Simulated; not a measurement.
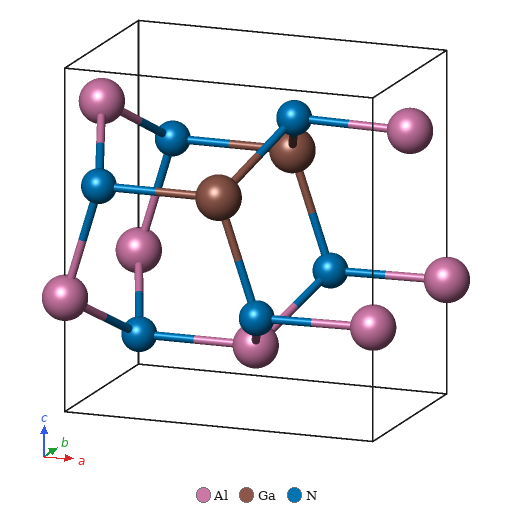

System: Al₃GaN₄, space group Pm (No. 6). The picture shows the cell.

Starting cell:
```yaml
crystal:
  lattice:
    - [5.04341, 0.00000, 0.00011]
    - [0.00000, 3.13007, 0.00000]
    - [-0.00324, 0.00000, 5.41799]
  atoms:
    - { symbol: Al, position: [0.50023, 0.50000, 0.16733] }
    - { symbol: Al, position: [0.00092, 0.50000, 0.83481] }
    - { symbol: Al, position: [0.00109, 0.00000, 0.33169] }
    - { symbol: Ga, position: [0.49942, 0.00000, 0.66620] }
    - { symbol: N, position: [0.11117, 0.00000, 0.66633] }
    - { symbol: N, position: [0.12245, 0.50000, 0.16716] }
    - { symbol: N, position: [0.62512, 0.50000, 0.84019] }
    - { symbol: N, position: [0.62319, 0.00000, 0.32629] }
```

Calculation: biaxial strain in the xy plane and strain along z of a crystal, fractional coordinates fixed, by plane-wave density functional theory with PAW datasets, free energies less that of the undisturbed cell. Level: PBEsol, no spin polarisation.

- wave cutoff: 420 eV
- k mesh: 6×8×4
- occupations: Gaussian
- smearing width: 0.05 eV
- k shift: (0, 0, 0) (mesh steps)
- start: relaxed

Describe the result: the map of the energy change over strain zz and strain xx = yy. The grid: strain zz −0.08, −0.04, 0, 0.04, 0.08 ; strain xx = yy −0.08, −0.04, 0, 0.04, 0.08.

At the origin the energy is lower than all eight neighbouring grid points, so a minimum lies at or close to the given structure. The energy change is least, 0 meV/atom, at strain zz of 0 and strain xx = yy of 0, and largest, 489 meV/atom, at strain zz of −0.08 and strain xx = yy of −0.08. Near the origin the softest direction lies along strain zz, turned by about 15° so that strain xx = yy takes the opposite sign; the curvature across the valley is 2.7 times that along it.

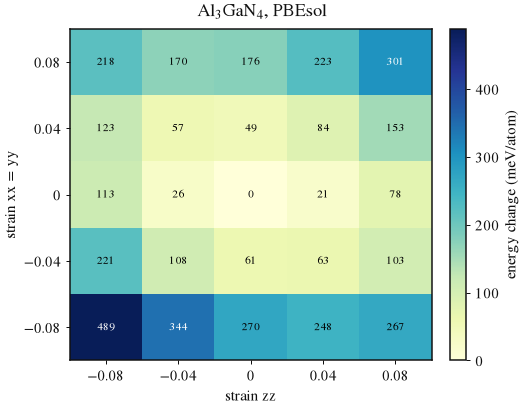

Timing: 25 of the runs behind this (PBEsol single point; inputs of 8 atoms) needed 1.9 to 3.2 s of wall time each (median 2.6 s), on 2 threads of AMD EPYC 9R45 (Zen 5). Launch command: `dft run input.yaml --threads 2 --pin off --max-ram 5120MiB --backend cpu --events-out ev --progress --plain --runs-dir out`. The hosts were shared, so the times are rough. The program was a development build.
